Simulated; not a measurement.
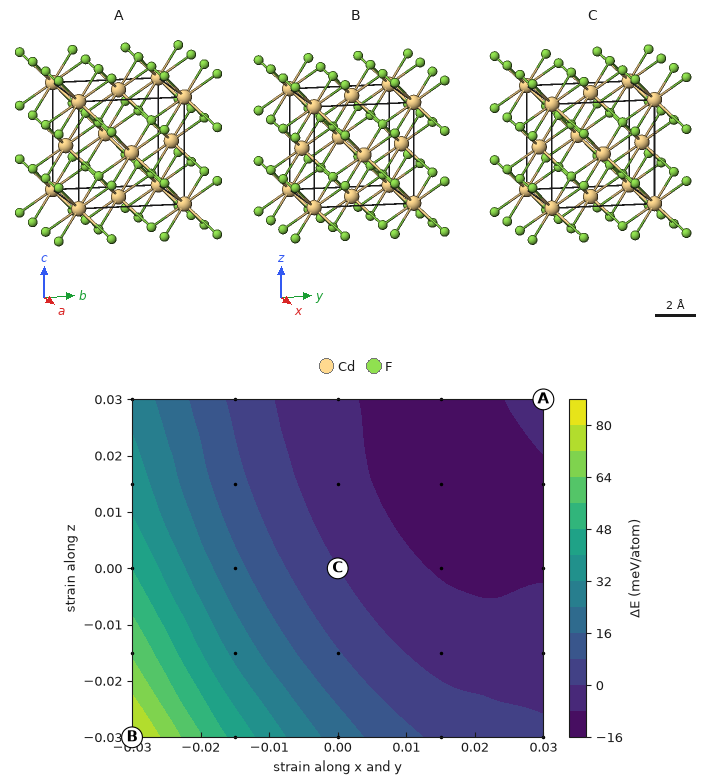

Energy scan for crystalline CdF2 (Fm-3m), in which the cell is strained equally along x and y and separately along z, with the atoms kept at their fractional coordinates. x, y and z are the Cartesian axes of the input. The map is interpolated between the computed points (dots). The lettered frames are marked on it. Style: ball-and-stick. Shown: the conventional cell (4 times the calculation's cell), slightly off an axis. Lengths and directions refer to the drawn axes.

These are results of DFT PBE, scalar-relativistic, plane waves, PAW, not measurements. (plane-wave cutoff 420 eV; k-point mesh 8 × 8 × 8; occupations gaussian; smearing width 0.05 eV; no spin polarisation). Energies (free energies at the smearing named) are counted from the cell as listed in its source, which wasn't relaxed.

Where is the lowest point of the map, and what else does it tell?

Answer. In pairs of (strain along x and y; strain along z): the lowest computed point lies at (0.015, 0.015) (−11.0 meV/atom), the highest at (−0.030, −0.030) (82.4 meV/atom). The valley is tilted: raising the in-plane strain is made harder by raising the strain along z. Over the ranges scanned the energy rises more along the first axis, the in-plane strain. The pressure runs from −3.2 GPa at (0.030, 0.030) to 18.8 GPa at (−0.030, −0.030). The frames lie at A (0.030, 0.030): −5.9 meV/atom, B (−0.030, −0.030): 82.4 meV/atom, C (0.000, 0.000): 0.0 meV/atom.

Time and hardware: 25 of the runs behind this (PBE single point; inputs of 3 atoms) needed 1.4 to 3.2 s of wall time each (median 2.4 s), on one thread of Arm Neoverse V1. Launch command: `dft run input.yaml --threads 1 --pin off --max-ram 2560MiB --backend cpu --events-out ev --progress --plain --runs-dir out`. The hosts were shared, so the times are rough. The program was a development build.
